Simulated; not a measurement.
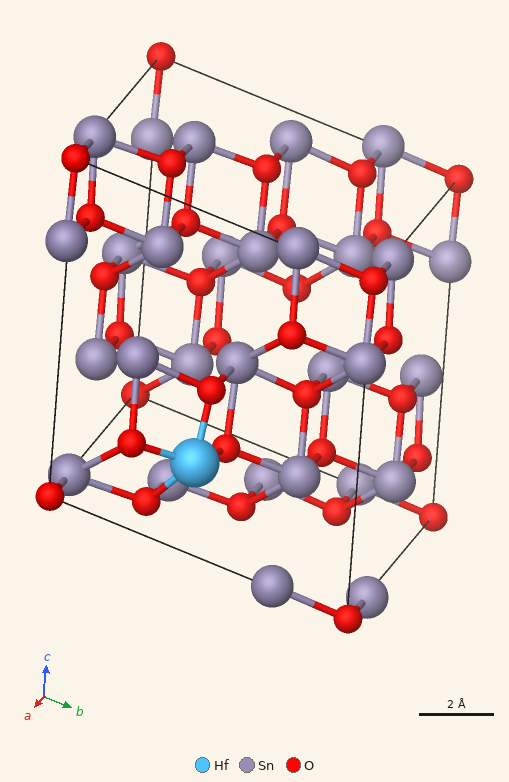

*The input geometry (ball-and-stick view of the cell of the calculation, seen slightly off an axis). An atom can appear more than once, as a periodic image.*

Near neighbours in the periodic cell (some may lie outside the picture): Hf has 4 O at 2.05 Å; Sn has 4 O at 2.21 to 2.39 Å; O has 1 Hf at 2.05 Å and 3 Sn at 2.29 to 2.36 Å; O has 4 Sn at 2.21 to 2.39 Å.

Single-point calculation, with input and output: HfSn₁₅O₁₆ (charge −1) (part 1 of 2)

HfSn₁₅O₁₆ (defect cell, 32 atoms in the cell, total charge −1), computed with DFT, PBE, dispersion d3bj, plane waves, PAW, spin-polarised.

The structure derives from a Materials Project entry.

The program's output
```
Engine: dft, aarch64-unknown-linux-gnu
Pseudopotentials: kind: paw
Pseudopotential: Hf, paw, valence charge 26, recommended cutoff 420 eV (normal), Hf.paw
Pseudopotential: Sn, paw, valence charge 14, recommended cutoff 420 eV (normal), Sn.paw
Pseudopotential: O, paw, valence charge 6, recommended cutoff 420 eV (normal), O.paw
Functional definition: PBE
  parameter kappa = 0.804
  parameter beta = 0.06672455060314922
  exchange = pbe_x(kappa = kappa, mu = beta*pi^2/3)
  correlation = pbe_c(beta = beta)
Crystal: 32 atoms, lattice volume = 606.468 Å³
Basis set: ecut = 420 eV, 11877 PW (Γ), exchange–correlation on 192×192×192 points (8 copies of the dense FFT grid, shifted against one another)
Bands: 201, of which v1, the nominal top of the filled ones, is band 167 counted from 1 (166 counted from 0)
Symmetry: 1 space group operations
Space group: P1 (ITA 1), of the structure as read, at distance tolerance 8.5e-5 Å
Magnetic group: BNS 1.1 (UNI 1), of the structure as read, at distance tolerance 8.5e-5 Å
k-points: 14 of 27 (time reversal used)
Non-local potential: Hf, projectors of the file, l = 0: 3, l = 1: 2, l = 2: 2, l = 3: 3
Non-local potential: Sn, projectors of the file, l = 0: 2, l = 1: 2, l = 2: 2, l = 3: 2
Non-local potential: O, projectors of the file, l = 0: 2, l = 1: 2, l = 2: 1
PAW form: soft (Blöchl's): semilocal exchange-correlation on the pseudo side does not see the compensation charge
PAW one-centre angular grid: Hf, 590 points (default); XC on 64 Gauss nodes
PAW one-centre angular grid: Sn, 590 points (default); XC on 64 Gauss nodes
PAW one-centre angular grid: O, 110 points (default); XC on 64 Gauss nodes
Initial density: superposition of atomic densities (chi_scale 0.1, normalization cell, long waves kept (reshape's long-wave potential 0.34 eV rms))
Starting moments: Σ|m| = 1 μB on 5 of 32 sites
Initial wavefunctions: pseudopotential atomic-orbital guess
Functional: x = pbe(κ = 0.804, μ = 0.2195149727645171), c = pbe(β = 0.06672455060314922)
SCF iter   1: F=—  HF=-115169.416792 eV  |F-HF|=—  |Δ(HF+E_count)|=         —  Δρ=3.61e-2 (↑3.61e-2 ↓3.42e-2)  dr2=6.94e1  dr2_m=1.21e-1  M=0.038 μB ∫|m|=0.143 μB  β_m=0.30  ethr=3.10e-3  ⟨swp⟩=6.0  Hψ=21608  notcnv=0  defer=49
Mixer restart at iter 1: flushing history
preconditioner: auto → Resta (q_TF=auto, 2.469 Å⁻¹)  ε∞=3.4  [insulator: Δε(μ)=0.050 eV  Ē_g=17.655 eV  σ=0.020 eV  W_gap=0.75  n_scr=158 (ndim 8)  ℏωp=27.2 eV  f_vac=0.000  D(μ)=3.55/eV (n_scr^D=12)  ε∞_Penn≈3.4]
spin=Collinear: Resta preconditioning applied to the charge; magnetization (m = ρ↑ − ρ↓) channel mixes plain (no charge-response kernel on spin).
SCF iter   2: F=—  HF=-115160.591595 eV  |F-HF|=—  |Δ(HF+E_count)|=    8.83e0  Δρ=1.59e-2 (↑1.59e-2 ↓1.57e-2)  dr2=1.18e1  dr2_m=6.43e-2  M=0.056 μB ∫|m|=0.112 μB  β_m=0.38  ethr=3.10e-3  ⟨swp⟩=3.0  Hψ=11567  notcnv=0  defer=758
preconditioner: auto → Kerker (q_TF=auto, 2.469 Å⁻¹)  [metal: Δε(μ)=0.018 eV  Ē_g=17.556 eV  σ=0.020 eV  W_gap=0.46  n_scr=158 (ndim 8)  ℏωp=27.2 eV  f_vac=0.000  D(μ)=10.22/eV (n_scr^D=54)]
spin=Collinear: Kerker preconditioning applied to the charge; magnetization (m = ρ↑ − ρ↓) channel mixes plain (no charge-response kernel on spin).
SCF iter   3: F=—  HF=-115160.709416 eV  |F-HF|=—  |Δ(HF+E_count)|=   1.18e-1  Δρ=9.46e-3 (↑8.15e-3 ↓9.46e-3)  dr2=2.65e0  dr2_m=1.83e-2  M=0.044 μB ∫|m|=0.077 μB  β_m=0.50  ethr=3.10e-3  ⟨swp⟩=2.4  Hψ=8734  notcnv=0  defer=770
SCF iter   4: F=—  HF=-115162.908987 eV  |F-HF|=—  |Δ(HF+E_count)|=    2.20e0  Δρ=4.58e-3 (↑4.31e-3 ↓4.58e-3)  dr2=8.00e-1  dr2_m=1.45e-3  M=0.022 μB ∫|m|=0.037 μB  β_m=0.68  ethr=7.97e-4  ⟨swp⟩=3.1  Hψ=11315  notcnv=0  defer=772
SCF iter   5: F=—  HF=-115163.136450 eV  |F-HF|=—  |Δ(HF+E_count)|=   2.27e-1  Δρ=1.88e-3 (↑1.88e-3 ↓1.85e-3)  dr2=1.41e-1  dr2_m=5.02e-6  M=0.011 μB ∫|m|=0.014 μB  β_m=0.82  ethr=2.40e-4  ⟨swp⟩=2.1  Hψ=10612  notcnv=0  defer=772
preconditioner: auto → Resta (q_TF=auto, 2.469 Å⁻¹)  ε∞=3.4  [insulator: Δε(μ)=0.022 eV  Ē_g=17.525 eV  σ=0.020 eV  W_gap=0.54  n_scr=158 (ndim 8)  ℏωp=27.2 eV  f_vac=0.012  D(μ)=11.77/eV (n_scr^D=70)  ε∞_Penn≈3.4]
spin=Collinear: Resta preconditioning applied to the charge; magnetization (m = ρ↑ − ρ↓) channel mixes plain (no charge-response kernel on spin).
SCF iter   6: F=—  HF=-115163.159242 eV  |F-HF|=—  |Δ(HF+E_count)|=   2.28e-2  Δρ=1.50e-3 (↑1.50e-3 ↓1.50e-3)  dr2=6.02e-2  dr2_m=9.20e-6  M=0.005 μB ∫|m|=0.007 μB  β_m=0.68  ethr=4.22e-5  ⟨swp⟩=2.7  Hψ=10670  notcnv=0  defer=772
SCF iter   7: F=—  HF=-115163.142388 eV  |F-HF|=—  |Δ(HF+E_count)|=   1.69e-2  Δρ=5.61e-4 (↑5.30e-4 ↓5.61e-4)  dr2=8.80e-3  dr2_m=9.11e-6  M=0.004 μB ∫|m|=0.006 μB  β_m=0.84  ethr=1.81e-5  ⟨swp⟩=2.1  Hψ=11075  notcnv=0  defer=772
SCF iter   8: F=—  HF=-115163.151471 eV  |F-HF|=—  |Δ(HF+E_count)|=   9.08e-3  Δρ=2.74e-4 (↑2.73e-4 ↓2.74e-4)  dr2=2.05e-3  dr2_m=8.76e-8  M=0.003 μB ∫|m|=0.003 μB  β_m=0.75  ethr=2.64e-6  ⟨swp⟩=2.0  Hψ=10482  notcnv=0  defer=772
SCF iter   9: F=—  HF=-115163.151419 eV  |F-HF|=—  |Δ(HF+E_count)|=   5.25e-5  Δρ=1.65e-4 (↑1.65e-4 ↓1.64e-4)  dr2=6.72e-4  dr2_m=3.18e-8  M=0.002 μB ∫|m|=0.003 μB  β_m=0.66  ethr=6.15e-7  ⟨swp⟩=2.0  Hψ=10292  notcnv=0  defer=772
SCF iter  10: F=—  HF=-115163.151480 eV  |F-HF|=—  |Δ(HF+E_count)|=   6.11e-5  Δρ=5.13e-5 (↑5.13e-5 ↓5.04e-5)  dr2=7.42e-5  dr2_m=1.24e-8  M=0.002 μB ∫|m|=0.002 μB  β_m=0.78  ethr=2.02e-7  ⟨swp⟩=2.0  Hψ=7627  notcnv=0  defer=772
SCF iter  11: F=—  HF=-115163.151540 eV  |F-HF|=—  |Δ(HF+E_count)|=   5.99e-5  Δρ=1.50e-5 (↑1.40e-5 ↓1.50e-5)  dr2=5.18e-6  dr2_m=4.78e-9  M=0.001 μB ∫|m|=0.001 μB  β_m=0.75  ethr=2.23e-8  ⟨swp⟩=2.0  Hψ=9752  notcnv=0  defer=772
SCF iter  12: F=—  HF=-115163.151544 eV  |F-HF|=—  |Δ(HF+E_count)|=   3.94e-6  Δρ=5.88e-6 (↑5.86e-6 ↓5.88e-6)  dr2=9.40e-7  dr2_m=1.18e-9  M=0.001 μB ∫|m|=0.001 μB  β_m=0.74  ethr=1.55e-9  ⟨swp⟩=2.0  Hψ=10296  notcnv=0  defer=772
SCF iter  13: F=—  HF=-115163.151544 eV  |F-HF|=—  |Δ(HF+E_count)|=   6.87e-7  Δρ=2.81e-6 (↑2.73e-6 ↓2.81e-6)  dr2=2.11e-7  dr2_m=7.02e-10  M=0.001 μB ∫|m|=0.001 μB  β_m=0.72  ethr=2.82e-10  ⟨swp⟩=2.0  Hψ=10294  notcnv=0  defer=772
SCF iter  14: F=—  HF=-115163.151544 eV  |F-HF|=—  |Δ(HF+E_count)|=   9.12e-8  Δρ=1.17e-6 (↑1.14e-6 ↓1.17e-6)  dr2=3.27e-8  dr2_m=3.56e-10  M=0.000 μB ∫|m|=0.001 μB  β_m=0.70  ethr=3.00e-11  ⟨swp⟩=10.7  Hψ=31553  notcnv=0
SCF iter  15: F=-115163.151544 eV  HF=-115163.151544 eV  |F-HF|=1.91e-9  |Δ(HF+E_count)|=   2.00e-8  Δρ=5.81e-7 (↑5.69e-7 ↓5.81e-7)  dr2=6.90e-9  dr2_m=1.81e-10  M=0.000 μB ∫|m|=0.000 μB  ethr=9.83e-12  ⟨swp⟩=3.0  Hψ=13312  notcnv=0
SCF 1 converged in 15 iterations: F = -115163.151544 eV  dr2 = 6.90e-9
  greatest PAW one-centre occupation: 0.999 electrons in one spin orbital (limit 2), on the Hf atom at site 0 (counted from 0), in its partial waves of l = 0
```

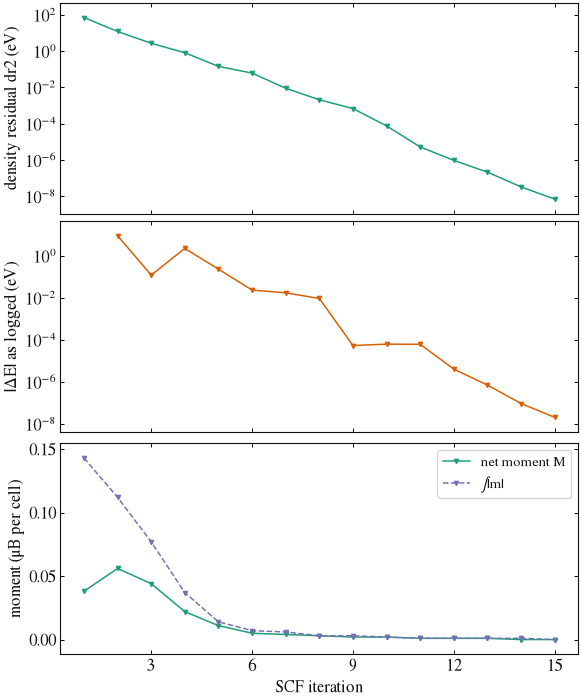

*Convergence of the self-consistent field: density residual dr2, size of the energy change and magnetic moment against the SCF iteration.*

The residual falls at every step. The net moment stays at 0.0 μB per cell, and ∫|m| falls to zero.

```
WARN: the starting moments were not kept: the SCF closed with an absolute magnetisation of 3.6e-4 μB, where they sum to 1 μB in size (5 sites). That is at most 0.1 of that sum. Measured as dr2_m measures the in/out step, that magnetisation stands 9.4e-10 eV from none, at or under the dr2_threshold of 1.0e-7 eV: it is no larger than a step whose dr2_m would equal this threshold. The system may hold no moment; this SCF shows only that its start led to no more than that. To try another start: raise the starting moments (crystal.atoms[].spin, magnetization.per_species, magnetization.initial_magnetization, or on a non-collinear deck that types none of these the spinor_matrix: blocks that start its atoms; where the total moment is fixed, keep their sum and leave initial_magnetization as it is; typed ones take the place of any that the run laid by itself, positive ones on a crystal's lanthanoids without a Hubbard term where scf.initial_density.shell_occupations: [] is typed) or, if the notice of its spin-set hold's release reads "site moments contracting" or "site moments show no strong build", lengthen the hold (scf.mixing.spin_hold: { on: { confirm: 4 } }). Each may lead to a state that holds a moment. A second SCF, from the converged charge density, with the starting moments and any scf.initial_density.shell_occupations laid on it anew, would have followed, and was not run: the deck does not ask for one (magnetization.retry_lost_moments is false, the default). To let it run, set magnetization.retry_lost_moments: true and run the deck again, where that key's refused combinations let it; where memory then withholds it, that run's warning says so.
SCF converged after 15 iterations
Magnetization: 0.0003 μB (166.5002 up, 166.4998 down)
Absolute magnetization: 0.0004 μB (∫|ρ↑−ρ↓|, with the PAW one-centre terms)
Spin contamination: 0.0000 ħ² per cell (⟨S²⟩ above its minimum at these occupations)
Per-site moments (μB) at R_I (Å): [(2.4681465997250646e-7, 0.8466744468950027), (1.2219200354638512e-6, 0.9302544449485155), (1.2184544277381043e-6, 0.930049154055017), (1.2238864990340737e-6, 0.9303353418597229), (1.1661817271706344e-6, 0.9341833113451644), (1.1692342021163916e-6, 0.9342557120552997), (1.987969005577604e-6, 0.9366287318332105), (1.2192006450238307e-6, 0.9302279856478254), (2.9737847270863846e-6, 0.9259333596428664), (2.96985262646086e-6, 0.9257951265128671), (2.968098629978178e-6, 0.9257566128906749), (2.0288775874289467e-6, 0.9096655245699128), (2.0286230206450368e-6, 0.9096524246071569), (2.963630879610171e-6, 0.9257027849116092), (2.028118476116557e-6, 0.9097598913415885), (2.029546207627578e-6, 0.9098824041690933), (5.851946317182466e-7, 0.846814958751435), (4.786536199221175e-7, 0.9098824041690933), (5.851449095699042e-7, 0.8466744468950027), (4.777966553770219e-7, 0.9257566128906749), (4.788678082167996e-7, 0.9096655245699128), (4.829054450320183e-7, 0.9100977581353953), (4.641404703364553e-7, 0.9257951265128671), (4.777270636079571e-7, 0.9102884436915398), (4.751880910326397e-7, 0.9097598913415885), (4.775818590498055e-7, 0.9102813192435433), (5.842834612149294e-7, 0.8466903632739677), (4.693890546808994e-7, 0.9259333596428664), (4.709038056568496e-7, 0.9257027849116092), (5.849035917352292e-7, 0.8466759830297138), (4.826450389200605e-7, 0.9101718579521971), (4.814710219160643e-7, 0.9096524246071569)]
Free energy (F): -115163.151544 eV
Harris-Foulkes:  -115163.151544 eV  (|F-HF|=1.91e-9)
Internal energy: -115163.149155 eV  (E = F + TS)
E sigma→0 (E₀):  -115163.150350 eV
Entropy (-TS):   -0.002389 eV (-0.075 meV/atom)
Fermi energy:    10.084581 eV
--- Per-component energies (eV) ---
  E_band       = -1863.064317
  E_kinetic    = 6013.451753
  E_local      = -29458.691711  (includes V_loc(G=0)·N_el)
  E_nonlocal   = -957.102099
  E_hartree    = 15108.956476
  E_xc         = -7223.245185
  E_vxc        = -3216.517871  (∫ρ·V_xc dr)
  E_paw        = -71493.222844  (= ΣΔE_a)
  E_vpaw       = -4462.116611  (= ΣTr[D̂ρ^β])
  E_aug_tail   = 0.000666  (compensation charges beyond the density's cutoff)
  E_ewald      = -27146.369410
  E_disp       = -6.926801  (pairwise vdW)
  E_smearing   = -0.002389  (= −TS)
  E_closure    = -0.000000  (closes the sum)
  E_deformation_potential = -14.518614  (in the stress; not in F)
  Σ components = -115163.151544   (vs F -115163.151544, Δ=0.00e0)
--- Forces (eV/Å), atoms counted from 1 ---
  atom   1  Hf     0.00002887     0.00006417     0.01288563
  atom   2  Sn    -0.00010341    -0.00664360     0.00997087
  atom   3  Sn    -0.00685620     0.00008381     0.00998350
  atom   4  Sn     0.00739137    -0.00001297     0.00955955
  atom   5  Sn    -0.00063138    -0.00062565     0.01671091
  atom   6  Sn    -0.00102808     0.00037706     0.01476246
  atom   7  Sn     0.00025264    -0.00083538     0.00611695
  atom   8  Sn     0.00033622     0.00755530     0.01145988
  atom   9  Sn     0.00214928     0.00167864    -0.01549915
  atom  10  Sn     0.00286008    -0.00242445    -0.01599243
  atom  11  Sn    -0.00158823     0.00208143    -0.01615366
  atom  12  Sn    -0.00496237     0.00583211    -0.01147826
  atom  13  Sn    -0.00504754    -0.00519504    -0.01159036
  atom  14  Sn    -0.00174563    -0.00158812    -0.01702935
  atom  15  Sn     0.00550726     0.00570324    -0.01246205
  atom  16  Sn     0.00537075    -0.00626181    -0.01188022
  atom  17  O      0.00434465     0.00010825     0.00229595
  atom  18  O     -0.00051613     0.00479716     0.00005550
  atom  19  O     -0.00430131    -0.00061597     0.00095764
  atom  20  O     -0.00001716     0.00005589     0.00414688
  atom  21  O     -0.00015424    -0.00372586    -0.00020902
  atom  22  O      0.00005195     0.00273715     0.00045781
  atom  23  O     -0.00035438     0.00024903     0.00263808
  atom  24  O     -0.00003137    -0.00363515     0.00079872
  atom  25  O     -0.00389803     0.00002249     0.00021946
  atom  26  O     -0.00309349     0.00000781     0.00032807
  atom  27  O     -0.00097664     0.00532699     0.00073389
  atom  28  O      0.00062355     0.00004407     0.00236975
  atom  29  O      0.00006283     0.00046815     0.00316608
  atom  30  O     -0.00076748    -0.00567461     0.00116462
  atom  31  O      0.00303501     0.00047255     0.00045022
  atom  32  O      0.00405589    -0.00042898     0.00108778
  max |Σ_I F_I| component: 2.57e-5 eV/Å
--- Band table (eV; the first three rows and the last of 28) ---
```
